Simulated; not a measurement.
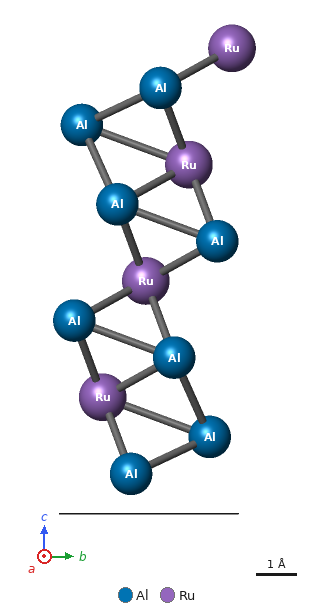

The starting point is a (1 0 1) slab of Al2Ru as cut from the relaxed bulk. Style: ball-and-stick. Shown: the 2 × 1 repeat of the cell, outlined in the plane, without the vacuum, along the a axis.

Computed with DFT PBEsol, scalar-relativistic, plane waves, PAW. (plane-wave cutoff 420 eV; occupations gaussian; smearing width 0.1 eV; no spin polarisation) The k-mesh is chosen for each cell (12×8×12, 12×8×1).

Now this is done to it. The atoms of the slab are relaxed at the bulk's in-plane cell.

What does the calculation give for the changed structure?

The surface energy (mean of the two faces) falls from 3.22 to 3.01 J/m². The top spacing, between the Ru and Al planes, goes from 1.00 to 0.67 Å (−32.9 %), the bottom one (Al to Al) from 0.93 to 0.75 Å (−19.3 %). The cell doesn't change. The largest move relative to the layer's centre is that of a Ru atom, 0.20 Å at 30° to the normal (−c side). Largest moves by element: Ru 0.20 Å, Al 0.15 Å. Some distances before and after: Al–Ru 2.872 → 2.669 to 3.022 Å, Al–Ru 2.582 → 2.433 to 2.705 Å, Al–Al 2.685 → 2.601 to 2.753 Å.

The changed structure in the same view:

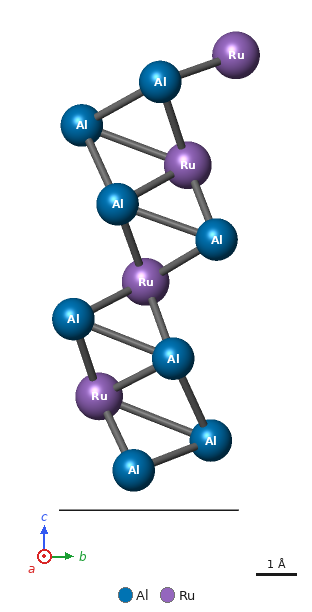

Wall times, where recorded: PBEsol single point (2 runs, 3 to 12 atoms), 10 s to 2 min each; PBEsol relaxation (12 atoms), 12 min. They ran on one thread of virtual AMD Turin (Zen 5). Each time covers all that its run computed. The hosts were shared, and the program was a development build.
